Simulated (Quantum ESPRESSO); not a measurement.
## Energy of MgRh along an even scaling of the cell

System: MgRh (Pm-3m, 2 atoms in the cell).
Method: Kohn-Sham DFT of a periodic cell, PBE, SSSP 1.3 efficiency PBE, no spin polarisation (Quantum ESPRESSO 7.5).

The 7 runs differ only in the geometry, by an even scaling of the cell at fixed fractional positions. The structure derives from an entry of the Crystallography Open Database.

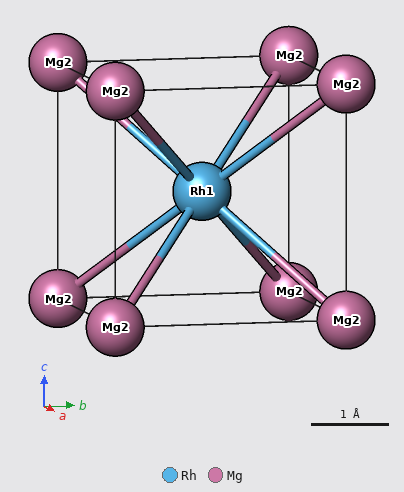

Figure 1. The structure of run 4 (ball-and-stick view of the cell of the calculation, seen slightly off an axis; atoms are numbered from 1 in the order of the input).

## Input of run 4
```
&CONTROL
  calculation = 'scf'
  prefix = 'pwscf'
  outdir = './tmp'
  pseudo_dir = './pseudo'
  tprnfor = .true.
  tstress = .true.
  disk_io = 'nowf'
/
&SYSTEM
  ibrav = 0
  nat = 2
  ntyp = 2
  ecutwfc = 60
  ecutrho = 440
  nbnd = 16
  occupations = 'smearing'
  smearing = 'fd'
  degauss = 0.00367493
/
&ELECTRONS
  conv_thr = 4d-10
  electron_maxstep = 120
  mixing_beta = 0.5
/
ATOMIC_SPECIES
Rh   102.9055 Rh_ONCV_PBE-1.0.oncvpsp.upf
Mg    24.3050 Mg.pbe-n-kjpaw_psl.0.3.0.UPF
CELL_PARAMETERS angstrom
   3.0992000000    0.0000000000    0.0000000000
   0.0000000000    3.0992000000    0.0000000000
   0.0000000000    0.0000000000    3.0992000000
ATOMIC_POSITIONS crystal
Rh     0.5000000000    0.5000000000    0.5000000000
Mg     0.0000000000    0.0000000000    0.0000000000
K_POINTS automatic
9 9 9 0 0 0
```

Command:
```bash
OMP_NUM_THREADS=1 pw.x -in pw.in > pw.out
```

Run 2 differs from it as follows:
```diff
-   3.0992000000    0.0000000000    0.0000000000
-   0.0000000000    3.0992000000    0.0000000000
-   0.0000000000    0.0000000000    3.0992000000
+   3.0573137843    0.0000000000    0.0000000000
+   0.0000000000    3.0573137843    0.0000000000
+   0.0000000000    0.0000000000    3.0573137843
```

## Results, with one run withheld

| run | volume per atom (Å³) | free energy per atom, from the lowest run given (meV) | pressure (GPa) |
| --- | --- | --- | --- |
| 1 | 13.991 | 39.03 | 11.03 |
| 2 | 14.289 | ? | ? |
| 3 | 14.586 | 8.91 | 4.70 |
| 4 | 14.884 | 2.11 | 2.02 |
| 5 | 15.182 | 0.00 | −0.38 |
| 6 | 15.479 | 2.16 | −2.54 |
| 7 | 15.777 | 8.14 | −4.48 |

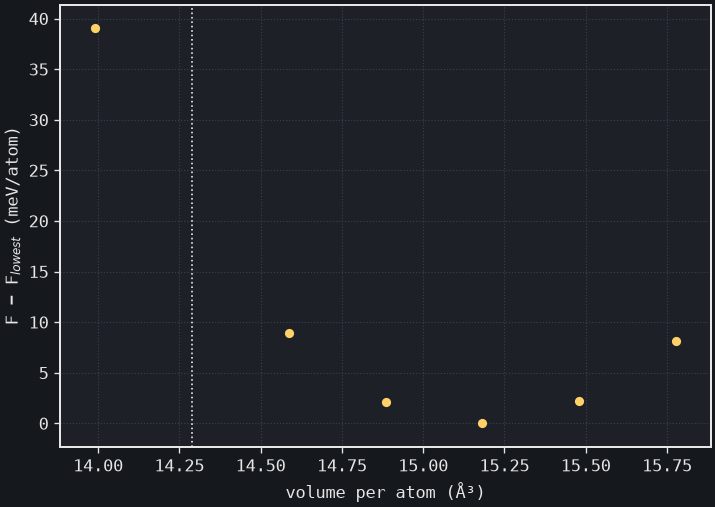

Figure 2. Free energy per atom of the runs given; the dotted line marks run 2.

Estimate the energy of run 2 from the others.

A cubic polynomial in V^(−2/3) (the Birch–Murnaghan form), fitted to the 6 runs given, misses them by at most 0.02 meV per atom. With x = V^(−2/3) − 0.16468 Å⁻², it reads F = 1.0901 + 1427.2 x + 4.7084e+05 x² + 8.1663e+05 x³ (meV per atom). At run 2 it gives 21.00 meV per atom, and the run itself gives 21.02. The slope of the fit gives a pressure −dF/dV of 8.04 GPa there, and the run prints 7.70 GPa. The two needn't agree exactly: the fit is approximate, and the printed stress carries an error of its own. The fit has its minimum at 15.174 Å³ per atom, where V d²F/dV² gives 117 GPa: the bulk modulus at this level, since symmetry fixes the shape and the positions.

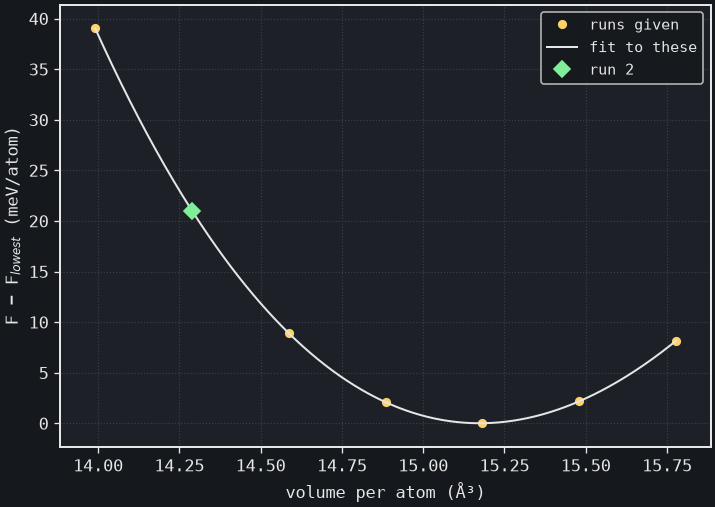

Figure 3. The fit and the withheld run.

## Some lines of the output (run 2)
```
[...]
     number of k points=    35  Fermi-Dirac smearing, width (Ry)=  0.0037
     total energy              =    -250.54415477 Ry
     total energy              =    -250.58393671 Ry
     total energy              =    -250.60787857 Ry
     total energy              =    -250.60866284 Ry
     total energy              =    -250.60868365 Ry
     total energy              =    -250.60868375 Ry
     total energy              =    -250.60868411 Ry
     total energy              =    -250.60868415 Ry
     the Fermi energy is    13.4180 ev
!    total energy              =    -250.60868415 Ry
     The total energy is F=E-TS. E is the sum of the following terms:
     Computing stress (Cartesian axis) and pressure
          total   stress  (Ry/bohr**3)                   (kbar)     P=       76.99
```

Timing: 7 timed runs behind this (PBE single point; inputs of 2 atoms) took 11 to 13 s of wall time each (median 12 s), on one thread of Arm Neoverse V1. The hosts were shared with other jobs.
